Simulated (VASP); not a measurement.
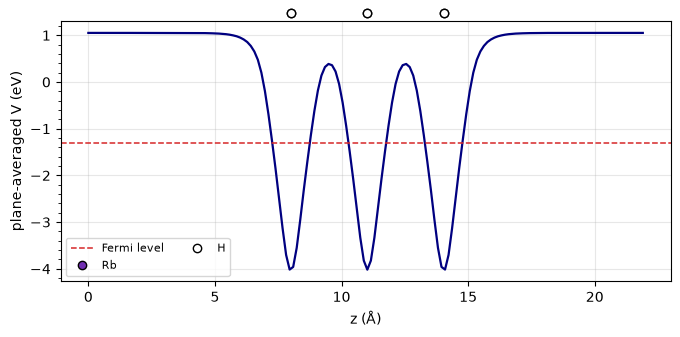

Figure 1: RbH (slab). Plane average of the electrostatic potential energy of an electron across the slab. Circles mark the heights of the atoms.

Theory: VASP, Kohn-Sham DFT of a periodic cell, LDA, VASP PAW LDA potentials, recommended.

**How far above the Fermi level of the calculation is the vacuum level?**

2.4 eV. The slab has a gap, so the Fermi level lies inside it and this isn't a work function in the metallic sense.

**What are the slab's thickness and the vacuum gap?**

The outermost nuclei are 6.0 Å apart, in 3 atomic planes; the empty part of the cell is 16.0 Å wide.

Cost: the LDA single point behind this (6 atoms in its input) took 31 s of wall time on one MPI rank of Intel Xeon Platinum 8488C (Sapphire Rapids). The host was shared, so the time is rough.
